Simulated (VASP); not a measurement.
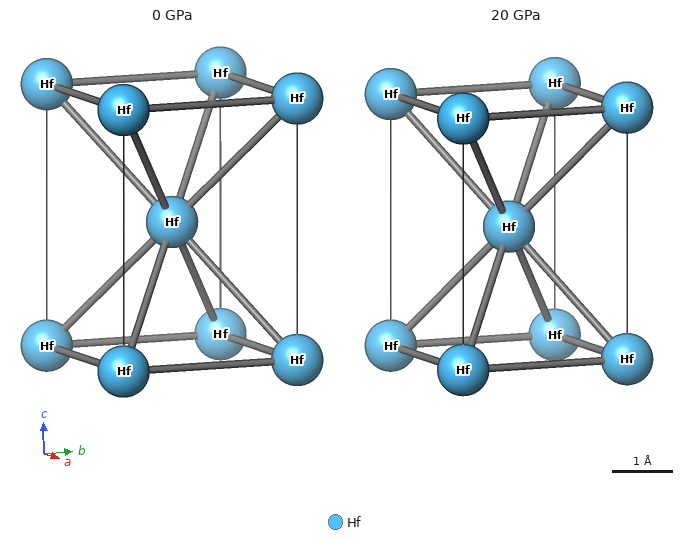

Crystalline Hf (set up in P-1), relaxed (cell and atoms) at several target pressures. The picture shows the first and the last member. A ball-and-stick model of the cell of the calculation, seen slightly off an axis.

Computed with VASP 6.6.1: PBE, VASP PAW PBE potentials, recommended. Settings: plane-wave cutoff 600 eV; k-point mesh 9 × 9 × 6; occupations fermi-dirac; smearing width 0.05 eV; no spin polarisation.

```json
{"pressure (GPa)": "0", "volume (Å³/atom)": "22.521", "a (Å)": "3.186", "c (Å)": "4.437"}
{"pressure (GPa)": "2", "volume (Å³/atom)": "?", "a (Å)": "?", "c (Å)": "?"}
{"pressure (GPa)": "5", "volume (Å³/atom)": "21.524", "a (Å)": "3.140", "c (Å)": "4.365"}
{"pressure (GPa)": "10", "volume (Å³/atom)": "20.681", "a (Å)": "3.097", "c (Å)": "4.313"}
{"pressure (GPa)": "20", "volume (Å³/atom)": "19.294", "a (Å)": "3.007", "c (Å)": "4.268"}
```

One row is withheld. What does the calculation give there?

Murnaghan's form V = V₀(1 + B′P/B₀)^(−1/B′), with V₀ = 22.521 Å³ from the row at zero pressure, fits the other rows with B₀ = 104 GPa and B′ = 2.71 (largest miss 0.004 Å³). At 2 GPa it gives 22.521 × (1 + 2.71 × 2/104)^(−1/2.71) = 22.103 Å³ per atom. The calculation gives 22.099 Å³/atom (a = 3.168 Å, c = 4.405 Å). The estimate is 0.004 Å³/atom too high. From the first member to the last: Hf–Hf 3.186 → 3.007 Å, Hf–Hf 3.162 → 3.013 Å.

The whole series:

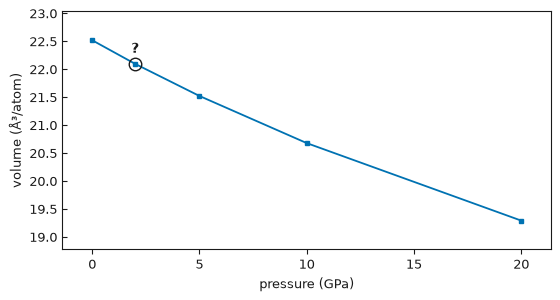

Cost: 5 timed runs behind this (PBE cell relaxation; inputs of 2 atoms) needed 9.9 to 14 min of wall time each (median 14 min), on one MPI rank of Intel Xeon Platinum 8488C (Sapphire Rapids). Launch command: `mpirun -np 1 vasp_std > vasp.out`. The hosts were shared with other jobs.
